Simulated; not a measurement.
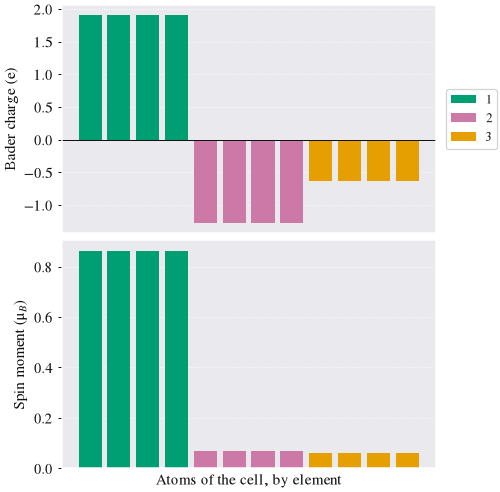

Bader charges of the atoms (positive: electrons lost), with their spin moments below.

Calculation on TiClO, space group Pmmn (No. 59), 12 atoms in the cell.

Method: DFT with PBE, PAW plane waves, spin-polarised, 3×6×3 k mesh, 420 eV cutoff.

Which number is which element?

1 is Ti; 2 is O; 3 is Cl. The Bader charges are Ti +1.90 e, Cl −0.63 e and O −1.27 e.

The atoms aren't at rest in this cell (largest force 0.4 eV/Å), so the relaxed material can differ.

The run behind this (12 atoms in its input) took 97 s of wall time on 2 threads (processor not recorded). The program was a development build.
